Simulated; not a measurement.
# TaW: 7 runs along one coordinate

System: TaW (Cmmm, 2 atoms in the cell).
Method: Kohn-Sham DFT of a periodic cell, PBEsol, built-in PAW, no spin polarisation.

The 7 runs differ only in the geometry, by an even scaling of the cell at fixed fractional positions. The structure derives from a Materials Project entry.

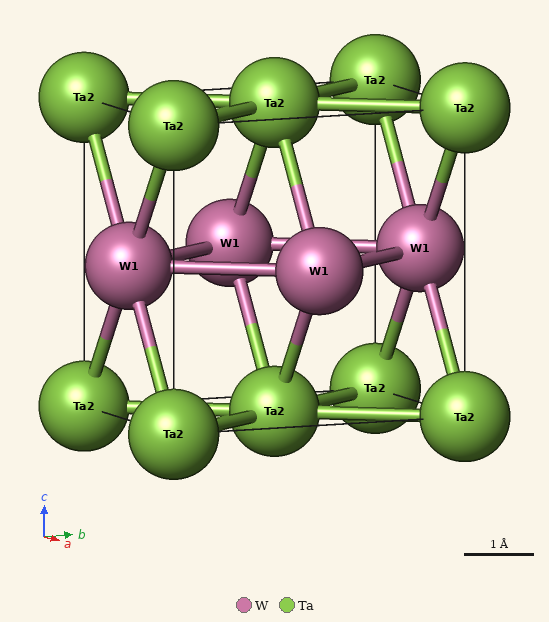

Figure 1. The structure of run 4 (ball-and-stick view of the cell 2 times as large as that of the calculation, set on its symmetry axes, seen slightly off an axis; atoms are numbered from 1 in the order of the input).

## Input of run 4
```yaml
crystal:
  lattice:
    - [1.61412879, -2.3070255, 0.0]
    - [1.61412879, 2.3070255, 0.0]
    - [0.0, 0.0, 4.52139841]
  atoms:
    - { symbol: W, position: [0.5, 0.5, 0.5] }
    - { symbol: Ta, position: [0.0, 0.0, 0.0] }
hamiltonian:
  xc: pbesol
  pseudopotentials: { kind: paw }
kpoints:
  mp_grid: { grid: [10, 10, 6] }
scf:
  occupations: { method: fermi_dirac, width: 0.05 }
output:
  forces: true
  stress: true
  eigenvalues: true
```

Command:
```bash
dft run input.yaml --threads 2 --pin off --max-ram 5632MiB --backend cpu --events-out ev --progress --plain --runs-dir out
```

Run 2 differs from it as follows:
```diff
-    - [1.61412879, -2.3070255, 0.0]
-    - [1.61412879, 2.3070255, 0.0]
-    - [0.0, 0.0, 4.52139841]
+    - [1.5923135646, -2.2758456576, 0.0]
+    - [1.5923135646, 2.2758456576, 0.0]
+    - [0.0, 0.0, 4.4602909406]
```

## Results, with one run withheld

| run | volume per atom (Å³) | free energy per atom, from the lowest run given (meV) | pressure (GPa) |
| --- | --- | --- | --- |
| 1 | 15.827 | 24.98 | 12.14 |
| 2 | 16.163 | ? | ? |
| 3 | 16.500 | 0.00 | 0.15 |
| 4 | 16.837 | 5.18 | −4.99 |
| 5 | 17.174 | 20.61 | −9.62 |
| 6 | 17.510 | 45.28 | −13.79 |
| 7 | 17.847 | 78.29 | −17.56 |

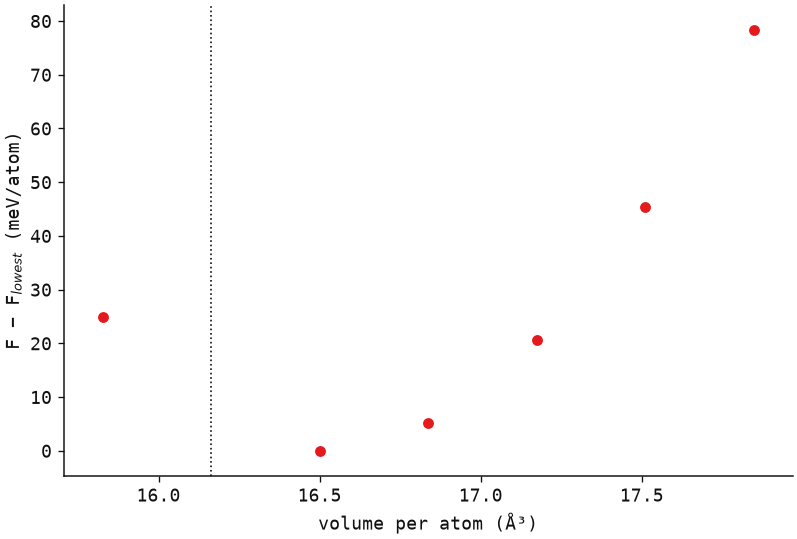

Figure 2. Free energy per atom of the runs given; the dotted line marks run 2.

Fit the runs given and predict run 2.

A cubic polynomial in V^(−2/3) (the Birch–Murnaghan form), fitted to the 6 runs given, misses them by at most 0.02 meV per atom. With x = V^(−2/3) − 0.15169 Å⁻², it reads F = 8.3204 − 6546.2 x + 1.2851e+06 x² + 3.9514e+05 x³ (meV per atom). At run 2 it gives 6.20 meV per atom, and the run itself gives 6.19. The slope of the fit gives a pressure −dF/dV of 5.85 GPa there, and the run prints 5.84 GPa. The fit has its minimum at 16.509 Å³ per atom, where V d²F/dV² gives 264 GPa. Cell shape and fractional positions are held, so this is the stiffness under even scaling; the relaxed bulk modulus wasn't computed.

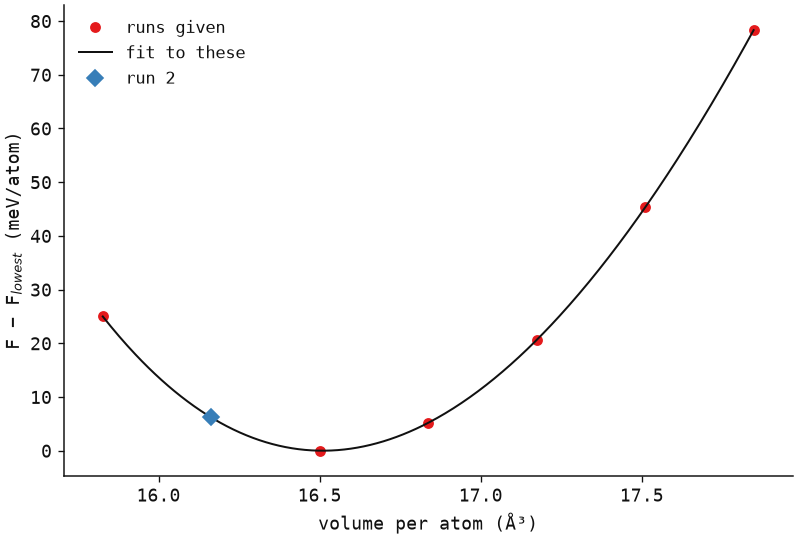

Figure 3. The fit and the withheld run.

## Output, shortened to warnings, some set-up lines, iterations and results (run 2)
```
Basis set: ecut = 420 eV, 633 PW (Γ), exchange–correlation on 40×40×60 points (8 copies of the dense FFT grid, shifted against one another)
Symmetry: 8 space group operations
k-points: 124 of 600
Initial density: superposition of atomic densities (neutral atoms: chi_scale 0, normalization atom), corrected by the library's trained network
[...]
SCF iter   1: F=—  HF=-20063.194040 eV  |F-HF|=—  |Δ(HF+E_count)|=         —  Δρ=3.72e-3  dr2=2.69e-3  ethr=1.77e-3  ⟨swp⟩=5.6  Hψ=10072  notcnv=0
SCF iter   2: F=—  HF=-20063.194362 eV  |F-HF|=—  |Δ(HF+E_count)|=   3.22e-4  Δρ=2.25e-3  dr2=1.19e-3  ethr=9.96e-6  ⟨swp⟩=1.6  Hψ=3576  notcnv=0
SCF iter   3: F=—  HF=-20063.194129 eV  |F-HF|=—  |Δ(HF+E_count)|=   2.33e-4  Δρ=2.52e-4  dr2=1.22e-5  ethr=4.41e-6  ⟨swp⟩=2.1  Hψ=2855  notcnv=0
SCF iter   4: F=—  HF=-20063.194115 eV  |F-HF|=—  |Δ(HF+E_count)|=   1.37e-5  Δρ=6.08e-5  dr2=9.11e-7  ethr=4.51e-8  ⟨swp⟩=2.0  Hψ=3777  notcnv=0
SCF iter   5: F=-20063.194115 eV  HF=-20063.194115 eV  |F-HF|=2.17e-8  |Δ(HF+E_count)|=   1.11e-7  Δρ=1.37e-5  dr2=4.29e-8  ethr=3.38e-9  ⟨swp⟩=2.5  Hψ=3357  notcnv=0
SCF iter   6: F=-20063.194115 eV  HF=-20063.194115 eV  |F-HF|=3.41e-9  |Δ(HF+E_count)|=   8.28e-9  Δρ=3.10e-6  dr2=4.36e-9  ethr=1.59e-10  ⟨swp⟩=2.7  Hψ=7834  notcnv=0
SCF 1 converged in 6 iterations: F = -20063.194115 eV  dr2 = 4.36e-9
SCF converged after 6 iterations
Free energy (F): -20063.194115 eV
Harris-Foulkes:  -20063.194115 eV  (|F-HF|=3.41e-9)
Internal energy: -20063.180653 eV  (E = F + TS)
E sigma→0 (E₀):  -20063.187384 eV
Entropy (-TS):   -0.013461 eV (-6.731 meV/atom)
Fermi energy:    21.054261 eV
--- Per-component energies (eV) ---
  E_band       = -163.459172
  E_kinetic    = 819.644467
  E_local      = -1108.006646  (includes V_loc(G=0)·N_el)
  E_nonlocal   = 22.110821
  E_hartree    = 395.005737
  E_xc         = -483.362639
  E_vxc        = -443.975273  (∫ρ·V_xc dr)
  E_paw        = -16709.352976  (= ΣΔE_a)
  E_vpaw       = -243.244191  (= ΣTr[D̂ρ^β])
  E_aug_tail   = 0.000081  (compensation charges beyond the density's cutoff)
  E_ewald      = -2999.654937
  E_core_change = 0.435439  (= ΣΔE_core)
  E_smearing   = -0.013461  (= −TS)
  E_closure    = -0.000000  (closes the sum)
  Σ components = -20063.194115   (vs F -20063.194115, Δ=0.00e0)
--- Forces (eV/Å), atoms counted from 1 ---
  atom   1  W      0.00000000     0.00000000     0.00000000
  atom   2  Ta    -0.00000000     0.00000000     0.00000000
  max |Σ_I F_I| component: 1.97e-31 eV/Å
--- Stress (GPa, compression-positive) ---
        6.189738       0.000000       0.000000
        0.000000       5.027431       0.000000
        0.000000       0.000000       6.309203
  P = ⅓ Tr σ = 5.8421 GPa (58.421 kbar)
```

Notes: Spin–orbit coupling is left out, which matters for Ta and W.
